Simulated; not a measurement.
The structure in question:

```yaml
crystal:
  lattice:
    - [4.01283, 0.00000, 0.00000]
    - [-2.00642, 3.47522, 0.00000]
    - [0.00000, 0.00000, 10.47781]
  atoms:
    - { symbol: P, position: [0.33333, 0.66667, 0.17040] }
    - { symbol: In, position: [0.66667, 0.33333, 0.07961] }
    - { symbol: P, position: [0.00000, 0.00000, 0.50373] }
    - { symbol: In, position: [0.33333, 0.66667, 0.41294] }
    - { symbol: P, position: [0.66667, 0.33333, 0.83706] }
    - { symbol: In, position: [0.00000, 0.00000, 0.74628] }
```

Work out the structure from the coordinates.

Answer. Chemical formula InP. The structure has R3m (No. 160) symmetry and a rhombohedral (trigonal R) lattice. One cell contains 3 In, 3 P, 6 atoms in all. Each P has four In in a tetrahedral arrangement at 2.50 to 2.54 Å. Each In atom has four P in a tetrahedral arrangement at 2.50 to 2.54 Å around it. The bonds build a three-dimensional framework.

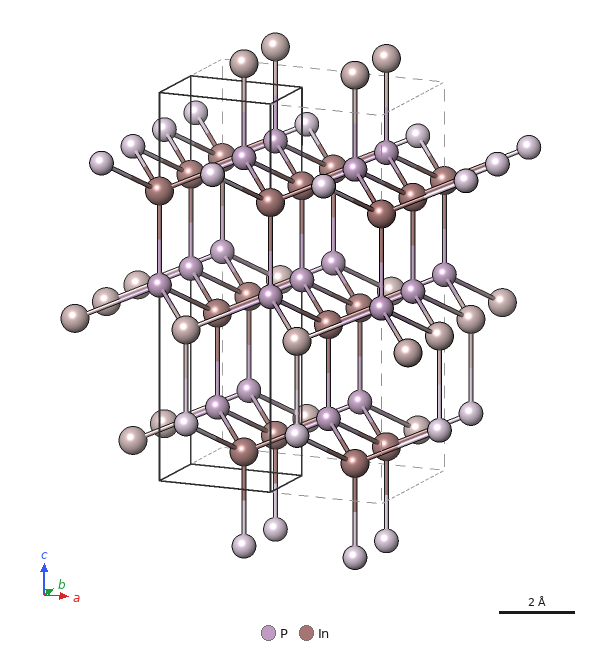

The figure gives a ball-and-stick picture of the atoms, viewed slightly off an axis. The picture spans 2×2×1 cells, one conventional unit cell being drawn with solid lines. Atoms just outside the outline that bond to atoms inside are added, in fainter colours.

The model was built from a structure based on an entry of the Crystallography Open Database. The cell was then strained or its atoms displaced on purpose. It was run through an electronic-structure code as a DFT input.

At this level of theory the run's own cell isn't at rest (compressed, at 4 GPa), so its distances can differ from those at equilibrium, the more so the softer the solid.

Timing: the r2SCAN single point behind this (2 atoms in its input) needed 57 s (wall time) on 2 threads of Intel Xeon at 2.5 GHz (Skylake/Cascade Lake), with a peak memory of 0.65 GiB. The command was `dft run input.yaml --threads 2 --pin off --max-ram 5120MiB --backend cpu --events-out ev --progress --plain --runs-dir out`. The host was shared with other jobs. The program was a development build.
